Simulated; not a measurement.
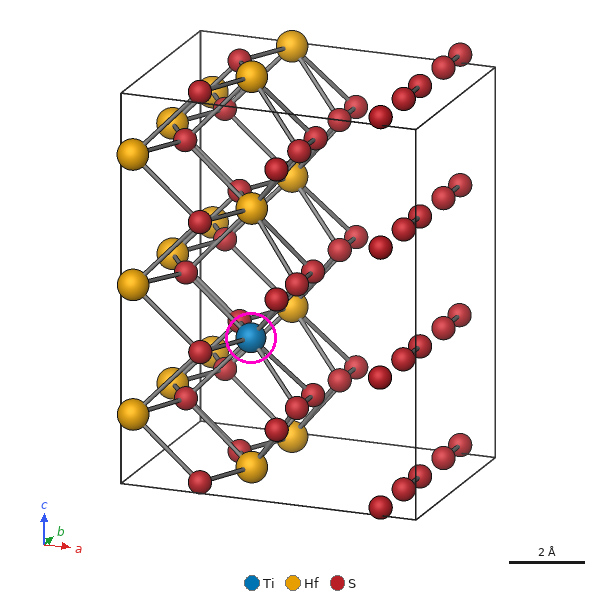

The crystal in a ball-and-stick representation, seen slightly off an axis. Lines trace the edges of the supercell. The host is HfS$_{3}$, in a cell of 48 sites, and the cell is neutral. A ring marks the defect's site.

Q: What defect is present?

A: Titanium on a hafnium site (a substitutional impurity). It is bonded to eight S at about 2.5 to 2.6 Å. Not all metal-metal contacts are counted.

Electronic-structure method: DFT PBEsol, scalar-relativistic, plane waves, PAW. Parameters: a 420 eV plane-wave basis, a 2×2×2 k-point grid, Gaussian smearing of 0.01 eV, collinear spins.

Q: Does the cell have a net magnetic moment?

A: No net moment.

The atoms were relaxed in the host's cell with DFT PBEsol, scalar-relativistic, plane waves, PAW.

Run time: the PBEsol relaxation behind this (48 atoms in its input) took 2.2 min of wall time on 4 threads of Intel Xeon 6975P-C (Granite Rapids), with a peak memory of 5.4 GiB. The machine was shared, so the time is rough. The program was a development build.
